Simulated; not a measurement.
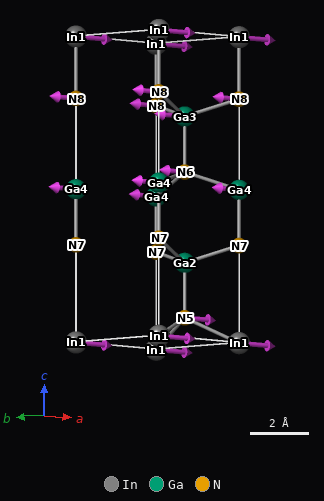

The lowest optical mode of solid InGa$_{3}$N$_{4}$, space group P3m1 (No. 156), at the zone centre. Displacements are drawn as pink arrows; their common scale and sign are arbitrary. The picture is a ball-and-stick view of the cell of the calculation, seen from a free direction.

Level of theory: DFT PBEsol, scalar-relativistic, plane waves, PAW.

Input
```yaml
crystal:
  lattice:
    - [3.2639862976, 0.0, 0.0]
    - [-1.6319931488, 2.8266950513, 0.0]
    - [0.0, 0.0, 10.7134442895]
  atoms:
    - { symbol: In, position: [0.0, 0.0, 0.9978595314] }
    - { symbol: Ga, position: [0.6666666667, 0.3333333333, 0.2593647527] }
    - { symbol: Ga, position: [0.6666666667, 0.3333333333, 0.7380161631] }
    - { symbol: Ga, position: [0.0, 0.0, 0.4985515034] }
    - { symbol: "N", position: [0.6666666667, 0.3333333333, 0.0798371275] }
    - { symbol: "N", position: [0.6666666667, 0.3333333333, 0.5561001565] }
    - { symbol: "N", position: [0.0, 0.0, 0.3167078635] }
    - { symbol: "N", position: [0.0, 0.0, 0.7953639019] }
basis:
  ecutwfc: 420
kpoints:
  mp_grid: { grid: [12, 12, 4] }
hamiltonian:
  xc: pbesol
scf:
  occupations: { method: gaussian, width: 0.05 }
output:
  eigenvalues: true
phonons:
  method: fd
  supercell: [1, 1, 1]
  amplitude: 0.02
  eigenvectors: true
  dielectric: false
```

Run as
```bash
dft run input.yaml --threads 2 --pin off --max-ram 5120MiB --backend cpu --events-out ev --progress --plain --runs-dir out
```

Frequencies are those without the non-analytic (LO–TO) term.

### Is this crystal at a minimum with respect to the drawn distortion?

Yes: this softest mode has a real frequency, and so have all others here. That speaks for this wave vector alone: the rest of the zone isn't judged here. This is the E mode (doubly degenerate; one member of the set is drawn) at 9.4 meV, the lowest optical level, infrared- and Raman-active by symmetry. All motion is along a; it mainly bends the In–N, Ga–N bonds; the kinetic energy is shared as In 51 %, Ga 37 %, N 12 %.

Timing: a run of the PBEsol phonon calculation behind this took 9.6 min (wall time) on 2 threads of Arm Neoverse V1, with a peak memory of 0.88 GiB. The host was shared with other jobs. The program was a development build.
